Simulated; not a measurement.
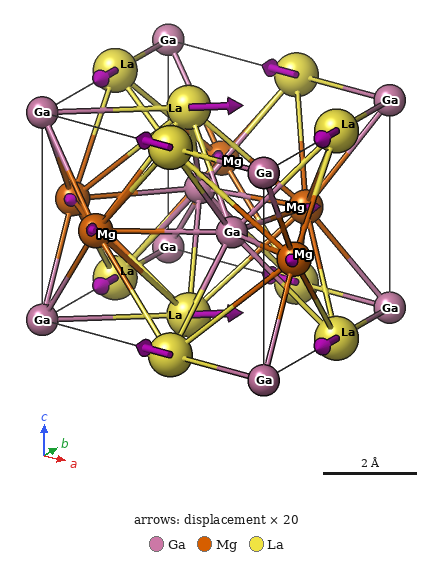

This is a relaxation of a crystal of LaMgGa (set up in P-62m). The starting structure is drawn; purple arrows show the displacements (the part carried along by the change of the cell is left out), magnified 20 times.

Style: ball-and-stick. Shown: the cell of the calculation, slightly off an axis.

The start goes back to a measured structure.

All numbers below come from DFT, PAW plane waves, PBE.

Input
```yaml
crystal:
  lattice:
    - [7.631932, 0.0, 0.0]
    - [-3.815966, 6.609452, 0.0]
    - [0.0, 0.0, 4.614096]
  atoms:
    - { symbol: Ga, position: [0.3333, 0.6667, 0.5] }
    - { symbol: Ga, position: [0.6667, 0.3333, 0.5] }
    - { symbol: Ga, position: [0.0, 0.0, 0.0] }
    - { symbol: Mg, position: [0.2415, 0.0, 0.5] }
    - { symbol: Mg, position: [0.7585, 0.7585, 0.5] }
    - { symbol: Mg, position: [0.0, 0.2415, 0.5] }
    - { symbol: La, position: [0.57829, 0.0, 0.0] }
    - { symbol: La, position: [0.42171, 0.42171, 0.0] }
    - { symbol: La, position: [0.0, 0.57829, 0.0] }
  symmetry: { tolerance: 0.0003 }
kpoints:
  mp_grid: { grid: [5, 5, 7], shift: [0, 0, 0] }
magnetization:
  spin_polarized: false
scf:
  occupations: { method: fermi_dirac }
  lower_state_search: "off"
hamiltonian:
  pseudopotentials: { kind: paw }
  xc: pbe
basis:
  ecutwfc: 420
  fft_grid_basis: typed
relax:
  max_steps: 80
  cell: { p_target: 20.0 }
  f_tol: 0.03
output:
  forces: true
  stress: true
  eigenvalues: true
  populations: true
  elf: true
  write_potential: true
  volumetric_format: npy
  dos:
    e_range: [-12, 8]
    de: 0.05
    projected: { site_lists: { Ga: [Ga], La: [La], Mg: [Mg] } }
  bader: false
checkpoint:
  read: saved_state
```

Launched with:
```bash
dft run input.yaml --threads 2 --pin off --max-ram 3584MiB --backend cpu --events-out ev --progress --plain --runs-dir out
```

Q: Describe the change and its energy.

A: The energy rises by 295 meV per atom in 5 accepted moves (6 points after the start). With the target pressure of 20 GPa, the enthalpy E + pV changes by −441 meV per atom. The largest force component goes from 0.0051 to 0.0099 eV/Å. The pressure goes from −0.24 to 20.01 GPa. At 1 point the geometry stayed and the basis and grid were re-selected for the new cell (energy shift of 0.5 meV per atom at most each time). The largest moves relative to the cell, 0.061 Å, are those of La7, La8 and La9. La8 goes along [1 1 0]. By element the largest moves are La 0.061 Å, Mg 0.017 Å. Ga stays in place. The drawn cell changes as follows: a = b 7.632 → 6.908 Å (−9.5 %), c 4.614 → 4.347 Å (−5.8 %); the volume changes by −22.8 %. Among the contacts that change: La7–La8 3.954 → 3.553 Å, Mg4–Mg5 3.192 → 2.860 Å, Mg4–La7 3.454 → 3.152 Å, Ga1–Mg4 2.957 → 2.689 Å. The space group stays P-62m (No. 189). The run took 2.7 min on 2 threads of Arm Neoverse V1, with other jobs on the host, peak memory 0.65 GiB.
